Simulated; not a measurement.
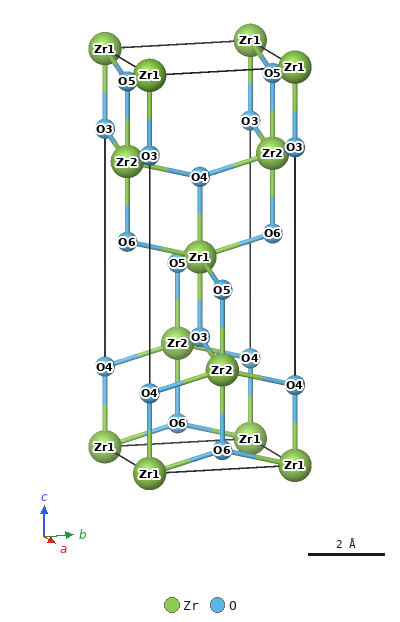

Fig. 1: The structure (ball-and-stick view of the cell 2 times as large as that of the calculation, set on its symmetry axes, seen slightly off an axis; atoms are numbered from 1 in the order of the input). Near neighbours in the crystal (not all of them lie inside the picture): Zr has 6 O at 2.07 to 2.15 Å; O has 3 Zr at 2.07 to 2.15 Å.

**ZrO₂: a failed or faulty run and its cure**

System: ZrO₂ (I4₁/amd, 6 atoms in the cell).
Method of the first run: DFT, PBEsol, plane waves, PAW.

The structure derives from a Materials Project entry. The geometry comes from this level: r2SCAN. Text and figures count atoms from 1; the logs count them from 0 in places.

### Input, the first run
```yaml
crystal:
  lattice:
    - [-2.0069437391, 2.0069437391, 5.3475412372]
    - [2.0069437391, -2.0069437391, 5.3475412372]
    - [2.0069437391, 2.0069437391, -5.3475412372]
  atoms:
    - { symbol: Zr, position: [0.0, 0.0, 0.0] }
    - { symbol: Zr, position: [0.75, 0.25, 0.5] }
    - { symbol: O, position: [0.7986262214, 0.7986262214, 0.0] }
    - { symbol: O, position: [0.2013737786, 0.2013737786, 0.0] }
    - { symbol: O, position: [0.9513737786, 0.4513737786, 0.5] }
    - { symbol: O, position: [0.5486262214, 0.0486262214, 0.5] }
kpoints:
  mp_grid: { grid: [6, 6, 6] }
hamiltonian:
  xc: pbesol
scf:
  occupations: { method: fixed }
  n_extra_bands: 5000
output:
  forces: true
  stress: true
  eigenvalues: true
```

Launched with:
```bash
dft run input.yaml --threads 4 --pin off --max-ram 4608MiB --backend cpu --events-out ev --progress --plain --runs-dir out
```

Hardware: 4 threads of Arm Neoverse N1, 54 GiB of memory available, shared host.

### Output (the first run)
```
Error: inconsistent input (scf.n_extra_bands, basis.ecutwfc, kpoints): n_bands = 5024 exceeds the smallest per-k basis n_pw = 1661 (k-point 0, counted from 0 among those solved) — raise basis.ecutwfc or lower scf.n_extra_bands
```

Question: What should be changed in this input?

Answer: Some settings of this run were drawn to be unusual or wrong. The program refused the input: “inconsistent input (scf.n_extra_bands, basis.ecutwfc, kpoints): n_bands = 5024 exceeds the smallest per-k basis n_pw = 1661 (k-point 0, counted from 0 among those solved) — raise basis.ecutwfc or lower scf.n_extra_bands”

A run of the same system that converges differs from this input as follows (lines with − go, lines with + come):
```diff
-  n_extra_bands: 5000
+  n_extra_bands: 5
```

### Output, shortened to warnings, some set-up lines, iterations and results (the second run)
```
Basis set: ecut = 420 eV, 1661 PW (Γ), FFT grids on a1+a3, a2+a3, a3, exchange–correlation on 54×54×90 points (8 copies of the dense FFT grid, shifted against one another)
Symmetry: 16 space group operations
k-points: 30 of 216
Initial density: superposition of atomic densities (neutral atoms: chi_scale 0, normalization atom), corrected by the library's trained network
[...]
SCF iter   1: F=—  HF=-10511.259035 eV  |F-HF|=—  |Δ(HF+E_count)|=         —  Δρ=1.48e-2  dr2=1.53e-1  ethr=1.77e-3  ⟨swp⟩=3.8  Hψ=3282  notcnv=0  defer=58
SCF iter   2: F=—  HF=-10511.226570 eV  |F-HF|=—  |Δ(HF+E_count)|=   3.25e-2  Δρ=4.34e-3  dr2=1.19e-2  ethr=3.18e-4  ⟨swp⟩=2.0  Hψ=1573  notcnv=0  defer=89
SCF iter   3: F=—  HF=-10511.224539 eV  |F-HF|=—  |Δ(HF+E_count)|=   2.03e-3  Δρ=1.42e-3  dr2=1.37e-3  ethr=2.47e-5  ⟨swp⟩=2.0  Hψ=1344  notcnv=0  defer=90
SCF iter   4: F=—  HF=-10511.225093 eV  |F-HF|=—  |Δ(HF+E_count)|=   5.54e-4  Δρ=2.20e-4  dr2=5.35e-5  ethr=2.85e-6  ⟨swp⟩=2.0  Hψ=1562  notcnv=0  defer=90
SCF iter   5: F=—  HF=-10511.225260 eV  |F-HF|=—  |Δ(HF+E_count)|=   1.67e-4  Δρ=5.64e-5  dr2=3.31e-6  ethr=1.12e-7  ⟨swp⟩=2.0  Hψ=1227  notcnv=0  defer=32
SCF iter   6: F=—  HF=-10511.225262 eV  |F-HF|=—  |Δ(HF+E_count)|=   2.55e-6  Δρ=1.34e-5  dr2=1.76e-7  ethr=6.91e-9  ⟨swp⟩=2.9  Hψ=1733  notcnv=0  defer=33
SCF iter   7: F=-10511.225263 eV  HF=-10511.225263 eV  |F-HF|=6.80e-9  |Δ(HF+E_count)|=   3.31e-7  Δρ=2.25e-6  dr2=3.76e-9  ethr=2.08e-10  ⟨swp⟩=9.8  Hψ=3806  notcnv=0
SCF 1 converged in 7 iterations: F = -10511.225263 eV  dr2 = 3.76e-9
SCF converged after 7 iterations
Free energy (F): -10511.225263 eV
Harris-Foulkes:  -10511.225263 eV  (|F-HF|=6.80e-9)
Internal energy: -10511.225263 eV  (E = F + TS)
E sigma→0 (E₀):  -10511.225263 eV
Fermi energy:    6.750169 eV
--- Per-component energies (eV) ---
  E_band       = -332.835901
  E_kinetic    = 1369.072695
  E_local      = -3298.360866  (includes V_loc(G=0)·N_el)
  E_nonlocal   = 347.295373
  E_hartree    = 1154.620622
  E_xc         = -614.859799
  E_vxc        = -757.783017  (∫ρ·V_xc dr)
  E_paw        = -6406.952607  (= ΣΔE_a)
  E_vpaw       = -302.311984  (= ΣTr[D̂ρ^β])
  E_aug_tail   = 0.009902  (compensation charges beyond the density's cutoff)
  E_ewald      = -3062.523176
  E_core_change = 0.472593  (= ΣΔE_core)
  E_smearing   = -0.000000  (= −TS)
  E_closure    = -0.000000  (closes the sum)
  Σ components = -10511.225263   (vs F -10511.225263, Δ=0.00e0)
--- Forces (eV/Å), atoms counted from 1 ---
  atom   1  Zr    -0.00000000    -0.00000000     0.00000000
  atom   2  Zr    -0.00000000     0.00000000     0.00000000
  atom   3  O     -0.00000000    -0.00000000     0.04810911
  atom   4  O     -0.00000000     0.00000000    -0.04810911
  atom   5  O      0.00000000    -0.00000000    -0.04810911
  atom   6  O     -0.00000000     0.00000000     0.04810911
  max |Σ_I F_I| component: 6.94e-18 eV/Å
--- Stress (GPa, compression-positive) ---
       -2.142268       0.000000       0.000000
        0.000000      -2.142268       0.000000
        0.000000       0.000000      -2.354800
  P = ⅓ Tr σ = -2.2131 GPa (-22.131 kbar)
```

### The two runs side by side

| quantity | the first run | the second run |
| --- | --- | --- |
| outcome | refused | converged |
| free energy per atom (eV) | – | −1751.8709 |
| gap on the mesh (eV) | – | 3.87 |
| pressure (GPa) | – | −2.21 |
| volume per atom (Å³) | – | 14.36 |
| largest force (eV/Å) | – | 0.048 |
| SCF iterations | – | 7 |
| irreducible k-points | – | 30 |
| plane waves at Γ | – | 1661 |
